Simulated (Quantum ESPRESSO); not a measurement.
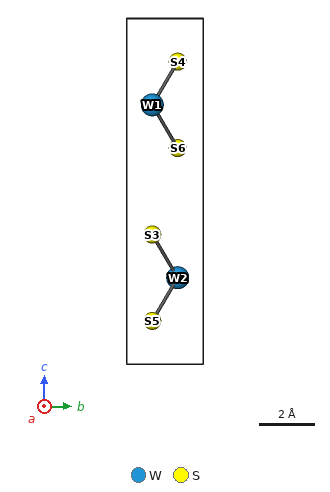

*The structure (ball-and-stick view of the cell of the calculation, along the a axis; atoms are numbered from 1 in the order of the input). An atom can appear more than once, as a periodic image.*

**Single-point calculation of WS2 (part 1 of 2)**

System: WS2 (P6₃/mmc, 6 atoms in the cell).
Method: Kohn-Sham DFT of a periodic cell, LDA, GBRV 1.5 LDA, no spin polarisation (Quantum ESPRESSO 7.5).

The structure derives from an entry of the Crystallography Open Database. The volume is scaled by 1.02.

## Log
```
This program is part of the open-source Quantum ESPRESSO suite
     for quantum simulation of materials; please cite
         "P. Giannozzi et al., J. Phys.:Condens. Matter 21 395502 (2009);
         "P. Giannozzi et al., J. Phys.:Condens. Matter 29 465901 (2017);
         "P. Giannozzi et al., J. Chem. Phys. 152 154105 (2020);
          URL
     in publications or presentations arising from this work. More details at

     Message from routine setup:
     using ibrav=0 with symmetry is DISCOURAGED, use correct ibrav instead

     K-points division:     npool     =       2
     Subspace diagonalization in iterative solution of the eigenvalue problem:
     a serial algorithm will be used

     G-vector sticks info
     --------------------
     sticks:   dense  smooth     PW     G-vecs:    dense   smooth      PW
     Sum        1135     559    163               120863    42647    6823

     Using Slab Decomposition

     bravais-lattice index     =            0
     lattice parameter (alat)  =       6.0491  a.u.
     unit-cell volume          =     753.5146 (a.u.)^3
     number of atoms/cell      =            6
     number of atomic types    =            2
     number of electrons       =        52.00
     number of Kohn-Sham states=           36
     kinetic-energy cutoff     =      56.0000  Ry
     charge density cutoff     =     448.0000  Ry
     scf convergence threshold =      1.2E-09
     mixing beta               =       0.5000
     number of iterations used =            8  plain     mixing
     Exchange-correlation=  SLA  PZ   NOGX NOGC
                           (   1   1   0   0   0   0   0)

     celldm(1)=   6.049127  celldm(2)=   0.000000  celldm(3)=   0.000000
     celldm(4)=   0.000000  celldm(5)=   0.000000  celldm(6)=   0.000000

     crystal axes: (cart. coord. in units of alat)
               a(1) = (   1.000000   0.000000   0.000000 )
               a(2) = (  -0.500000   0.866025   0.000000 )
               a(3) = (   0.000000   0.000000   3.930818 )

     reciprocal axes: (cart. coord. in units 2 pi/alat)
               b(1) = (  1.000000  0.577350 -0.000000 )
               b(2) = (  0.000000  1.154701  0.000000 )
               b(3) = (  0.000000 -0.000000  0.254400 )

     PseudoPot. # 1 for W  read from file:
     w_lda_v1.2.uspp.F.UPF
     Pseudo is Ultrasoft + core correction, Zval = 14.0
     Generated by new atomic code, or converted to UPF format
     Using radial grid of  923 points,  8 beta functions with:
                l(1) =   0
                l(2) =   0
                l(3) =   0
                l(4) =   1
                l(5) =   1
                l(6) =   2
                l(7) =   2
                l(8) =   3
     Q(r) pseudized with  6 coefficients,  rinner =    1.350   1.350   1.350
                                                       1.350   1.350   1.350
                                                       1.350

     PseudoPot. # 2 for S  read from file:
     s_lda_v1.4.uspp.F.UPF
     Pseudo is Ultrasoft + core correction, Zval =  6.0
     Generated by new atomic code, or converted to UPF format
     Using radial grid of  907 points,  6 beta functions with:
                l(1) =   0
                l(2) =   0
                l(3) =   1
                l(4) =   1
                l(5) =   2
                l(6) =   2
     Q(r) pseudized with  8 coefficients,  rinner =    1.300   1.300   1.300
                                                       1.300   1.300

     atomic species   valence    mass     pseudopotential
     W                14.00   183.84000     W ( 1.00)
     S                 6.00    32.06000     S ( 1.00)

     24 Sym. Ops., with inversion, found (12 have fractional translation)

   Cartesian axes

     site n.     atom                  positions (alat units)
         1        W      tau(   1) = (   0.5000000   0.2886751   2.9481132  )
         2        W      tau(   2) = (  -0.0000000   0.5773503   0.9827044  )
         3        S      tau(   3) = (   0.5000000   0.2886751   1.4740566  )
         4        S      tau(   4) = (  -0.0000000   0.5773503   3.4394654  )
         5        S      tau(   5) = (   0.5000000   0.2886751   0.4913522  )
         6        S      tau(   6) = (  -0.0000000   0.5773503   2.4567610  )

     number of k points=    28  Fermi-Dirac smearing, width (Ry)=  0.0037
                       cart. coord. in units 2pi/alat
        k(    1) = (   0.0000000   0.0000000   0.0000000), wk =   0.0066667
        k(    2) = (   0.0000000   0.0000000   0.0848000), wk =   0.0133333
        k(    3) = (   0.0000000   0.1154701   0.0000000), wk =   0.0400000
        k(    4) = (   0.0000000   0.1154701   0.0848000), wk =   0.0800000
        k(    5) = (   0.0000000   0.2309401   0.0000000), wk =   0.0400000
        k(    6) = (   0.0000000   0.2309401   0.0848000), wk =   0.0800000
        k(    7) = (   0.0000000   0.3464102   0.0000000), wk =   0.0400000
        k(    8) = (   0.0000000   0.3464102   0.0848000), wk =   0.0800000
        k(    9) = (   0.0000000   0.4618802   0.0000000), wk =   0.0400000
        k(   10) = (   0.0000000   0.4618802   0.0848000), wk =   0.0800000
        k(   11) = (   0.0000000  -0.5773503   0.0000000), wk =   0.0200000
        k(   12) = (   0.0000000  -0.5773503   0.0848000), wk =   0.0400000
        k(   13) = (   0.1000000   0.1732051   0.0000000), wk =   0.0400000
        k(   14) = (   0.1000000   0.1732051   0.0848000), wk =   0.0800000
        k(   15) = (   0.1000000   0.2886751   0.0000000), wk =   0.0800000
        k(   16) = (   0.1000000   0.2886751   0.0848000), wk =   0.1600000
        k(   17) = (   0.1000000   0.4041452   0.0000000), wk =   0.0800000
        k(   18) = (   0.1000000   0.4041452   0.0848000), wk =   0.1600000
        k(   19) = (   0.1000000   0.5196152   0.0000000), wk =   0.0800000
        k(   20) = (   0.1000000   0.5196152   0.0848000), wk =   0.1600000
        k(   21) = (   0.2000000   0.3464102   0.0000000), wk =   0.0400000
        k(   22) = (   0.2000000   0.3464102   0.0848000), wk =   0.0800000
        k(   23) = (   0.2000000   0.4618802   0.0000000), wk =   0.0800000
        k(   24) = (   0.2000000   0.4618802   0.0848000), wk =   0.1600000
        k(   25) = (   0.2000000   0.5773503   0.0000000), wk =   0.0400000
        k(   26) = (   0.2000000   0.5773503   0.0848000), wk =   0.0800000
        k(   27) = (   0.3000000   0.5196152   0.0000000), wk =   0.0400000
        k(   28) = (   0.3000000   0.5196152   0.0848000), wk =   0.0800000

     Dense  grid:   120863 G-vectors     FFT dimensions: (  45,  45, 162)

     Smooth grid:    42647 G-vectors     FFT dimensions: (  30,  30, 120)

     Initial potential from superposition of free atoms

     starting charge      51.7993, renormalised to      52.0000

     negative rho (up, down):  1.219E-01 0.000E+00
     Starting wfcs are   42 randomized atomic wfcs

     Self-consistent Calculation

     iteration #  1     ecut=    56.00 Ry     beta= 0.50
     Davidson diagonalization with overlap
     ethr =  1.00E-02,  avg # of iterations =  3.9

     Threshold (ethr) on eigenvalues was too large:
     Diagonalizing with lowered threshold

     Davidson diagonalization with overlap
     ethr =  2.88E-04,  avg # of iterations =  4.2

     negative rho (up, down):  1.259E-01 0.000E+00

     total energy              =    -415.18874515 Ry
     estimated scf accuracy    <       0.18721473 Ry

     iteration #  2     ecut=    56.00 Ry     beta= 0.50
     Davidson diagonalization with overlap
     ethr =  3.60E-04,  avg # of iterations =  2.0

     negative rho (up, down):  1.285E-01 0.000E+00

     total energy              =    -415.20126286 Ry
     estimated scf accuracy    <       0.07694845 Ry

     iteration #  3     ecut=    56.00 Ry     beta= 0.50
     Davidson diagonalization with overlap
     ethr =  1.48E-04,  avg # of iterations =  3.1

     negative rho (up, down):  1.300E-01 0.000E+00

     total energy              =    -415.21871030 Ry
     estimated scf accuracy    <       0.05888423 Ry

     iteration #  4     ecut=    56.00 Ry     beta= 0.50
     Davidson diagonalization with overlap
     ethr =  1.13E-04,  avg # of iterations =  1.1

     negative rho (up, down):  1.319E-01 0.000E+00

     total energy              =    -415.22578990 Ry
     estimated scf accuracy    <       0.00132835 Ry

     iteration #  5     ecut=    56.00 Ry     beta= 0.50
     Davidson diagonalization with overlap
     ethr =  2.55E-06,  avg # of iterations =  7.8

     negative rho (up, down):  1.318E-01 0.000E+00

     total energy              =    -415.22628869 Ry
     estimated scf accuracy    <       0.00111792 Ry

     iteration #  6     ecut=    56.00 Ry     beta= 0.50
     Davidson diagonalization with overlap
     ethr =  2.15E-06,  avg # of iterations =  2.0

     negative rho (up, down):  1.317E-01 0.000E+00

     total energy              =    -415.22644370 Ry
     estimated scf accuracy    <       0.00001496 Ry

     iteration #  7     ecut=    56.00 Ry     beta= 0.50
     Davidson diagonalization with overlap
     ethr =  2.88E-08,  avg # of iterations =  6.8

     negative rho (up, down):  1.314E-01 0.000E+00

     total energy              =    -415.22646749 Ry
     estimated scf accuracy    <       0.00000386 Ry

     iteration #  8     ecut=    56.00 Ry     beta= 0.50
     Davidson diagonalization with overlap
     ethr =  7.42E-09,  avg # of iterations =  2.1

     negative rho (up, down):  1.313E-01 0.000E+00

     total energy              =    -415.22646770 Ry
     estimated scf accuracy    <       0.00000136 Ry

     iteration #  9     ecut=    56.00 Ry     beta= 0.50
     Davidson diagonalization with overlap
     ethr =  2.61E-09,  avg # of iterations =  2.1

     negative rho (up, down):  1.313E-01 0.000E+00

     total energy              =    -415.22646805 Ry
     estimated scf accuracy    <       0.00000012 Ry

     iteration # 10     ecut=    56.00 Ry     beta= 0.50
     Davidson diagonalization with overlap
     ethr =  2.23E-10,  avg # of iterations =  5.7

     negative rho (up, down):  1.313E-01 0.000E+00

     total energy              =    -415.22646812 Ry
     estimated scf accuracy    <       0.00000002 Ry

     iteration # 11     ecut=    56.00 Ry     beta= 0.50
     Davidson diagonalization with overlap
     ethr =  4.16E-11,  avg # of iterations =  2.4

     negative rho (up, down):  1.313E-01 0.000E+00

     End of self-consistent calculation

          k = 0.0000 0.0000 0.0000 (  5307 PWs)   bands (ev):

   -63.9520 -63.9520 -28.1699 -28.1699 -28.0258 -28.0258 -28.0258 -28.0258
    -4.6312  -4.4472  -3.1052  -2.7532   3.3362   4.2560   7.0667   7.2407
     7.2407   7.2519   7.2519   8.4369   8.4369   8.4784   8.4784   9.1800
     9.6003  10.6781  12.8813  12.8813  12.8901  12.8901  12.9747  12.9747
    13.1216  13.1216  15.0770  15.3938

          k = 0.0000 0.0000 0.0848 (  5294 PWs)   bands (ev):

   -63.9520 -63.9520 -28.1699 -28.1699 -28.0258 -28.0258 -28.0258 -28.0258
    -4.5911  -4.5001  -3.0123  -2.8374   3.5277   3.9748   7.2435   7.2435
     7.2491   7.2491   7.5041   8.4137   8.4472   8.4472   8.4680   8.4680
    10.1487  10.5530  12.8791  12.8791  12.8810  12.8810  13.0180  13.0180
    13.0890  13.0890  15.1616  15.3202

          k = 0.0000 0.1155 0.0000 (  5333 PWs)   bands (ev):

   -63.9506 -63.9506 -28.1645 -28.1645 -28.0563 -28.0563 -28.0330 -28.0330
    -4.4705  -4.2869  -3.0377  -2.7009   3.5300   4.4478   6.8082   6.8251
     6.8478   7.3943   7.4126   7.8696   8.1887   8.2358   8.5086   9.3638
     9.6041  10.3763  12.6406  12.7327  12.8217  12.8273  12.8974  12.9932
    13.1491  13.2016  15.8042  16.0972

          k = 0.0000 0.1155 0.0848 (  5339 PWs)   bands (ev):

   -63.9506 -63.9506 -28.1645 -28.1645 -28.0563 -28.0563 -28.0330 -28.0330
    -4.4306  -4.3399  -2.9480  -2.7808   3.7170   4.1605   6.8305   6.8415
     7.1744   7.3987   7.4078   7.7093   8.2006   8.2241   8.5580   8.8491
    10.0337  10.3029  12.6829  12.7267  12.8346  12.8578  12.8717  12.9403
    13.1720  13.1950  15.8773  16.0247

          k = 0.0000 0.2309 0.0000 (  5327 PWs)   bands (ev):

   -63.9467 -63.9467 -28.1503 -28.1503 -28.1354 -28.1354 -28.0515 -28.0515
    -4.0219  -3.8426  -2.8496  -2.5575   4.0297   4.9042   5.9399   6.0254
     6.2555   6.9513   7.6587   7.7150   7.7997   7.8392   8.3376   9.1239
     9.4304   9.6137  12.0438  12.5470  12.7362  12.7562  12.8568  13.1659
    13.7068  13.8484  16.9468  17.3653

          k = 0.0000 0.2309 0.0848 (  5316 PWs)   bands (ev):

   -63.9467 -63.9467 -28.1503 -28.1503 -28.1354 -28.1354 -28.0515 -28.0515
    -3.9836  -3.8953  -2.7696  -2.6249   4.1972   4.6110   5.9541   5.9887
     6.5474   6.8625   7.6701   7.6970   7.8134   7.8320   8.4457   8.7984
     9.5571   9.6103  12.2181  12.5386  12.5898  12.6836  12.9982  13.1201
    13.7476  13.8177  17.0202  17.2261

          k = 0.0000 0.3464 0.0000 (  5332 PWs)   bands (ev):

   -63.9420 -63.9420 -28.2317 -28.2317 -28.1326 -28.1326 -28.0744 -28.0744
    -3.3911  -3.2290  -2.5882  -2.3665   4.3347   4.7373   5.3130   5.6218
     5.8611   6.0337   7.1429   7.2056   8.0252   8.2838   8.3654   8.6371
     8.8652   9.0683  12.1319  12.4489  12.6041  12.9512  13.1611  13.8451
    14.1701  14.4327  16.6883  17.0904
```

A run of the LDA single point behind this (6 atoms in its input) took 45 s of wall time on 2 MPI ranks of AMD EPYC 9R45 (Zen 5). Launch command: `OMP_NUM_THREADS=1 mpirun -n 2 pw.x -nk 2 -in pw.in > pw.out`. The host was shared with other jobs.
